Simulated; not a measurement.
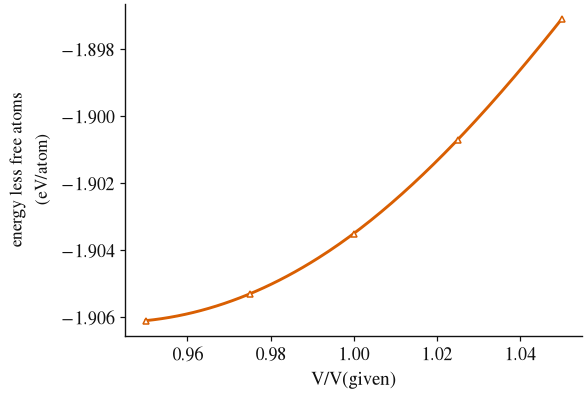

The plot gives the computed energy less free atoms against V/V(given) for Li, space group Fm-3m (No. 225).

The given structure:
```cif
data_structure
_symmetry_space_group_name_H-M 'P 1'
_symmetry_Int_Tables_number 1
_cell_length_a 3.1141
_cell_length_b 3.1141
_cell_length_c 3.1141
_cell_angle_alpha 60.000
_cell_angle_beta 60.000
_cell_angle_gamma 60.000
_cell_volume 21.35
loop_
_atom_site_label
_atom_site_type_symbol
_atom_site_fract_x
_atom_site_fract_y
_atom_site_fract_z
_atom_site_occupancy
Li1 Li 0.00000 0.00000 0.00000 1
```

How it was computed, with an electronic-structure code: periodic Kohn-Sham DFT of a crystal at fixed atoms, scaled to the stated factor times the given cell; pressure positive in compression, energy less spherical unpolarised free atoms. Level: PBE.

| setting | value |
| --- | --- |
| method | all-electron LAPW |
| relativity | scalar |
| k mesh | 16×16×16 |
| occupations | Fermi–Dirac |
| smearing width | 0.05 eV |
| basis error target | 0.5 (meV/atom) |
| nucleus | Gaussian |

V(given) is 21.35 Å³/atom.

From this curve and the settings, what does the calculation give for the pressure at the same points?

The pressure falls from −0.053 GPa at V/V(given) 0.950 to −1.209 GPa at 1.050.

```
V/V(given)  pressure (GPa)
     0.950          -0.053
     0.975          -0.393
     1.000          -0.696
     1.025          -0.966
     1.050          -1.209
```

Limits of the calculation: the volumes run don't bracket the minimum of the energy, so any equilibrium value is extrapolated.

Cost: 5 timed runs behind this took 1.6 to 2.4 s of wall time each (median 1.8 s), on one thread of AMD EPYC 7B13 (Zen 3). Launch command: `dft run input.yaml --threads 1 --pin off --max-ram 2048MiB --backend cpu --events-out ev --progress --plain --runs-dir out`. The hosts were shared, so the times are rough. The program was a development build.
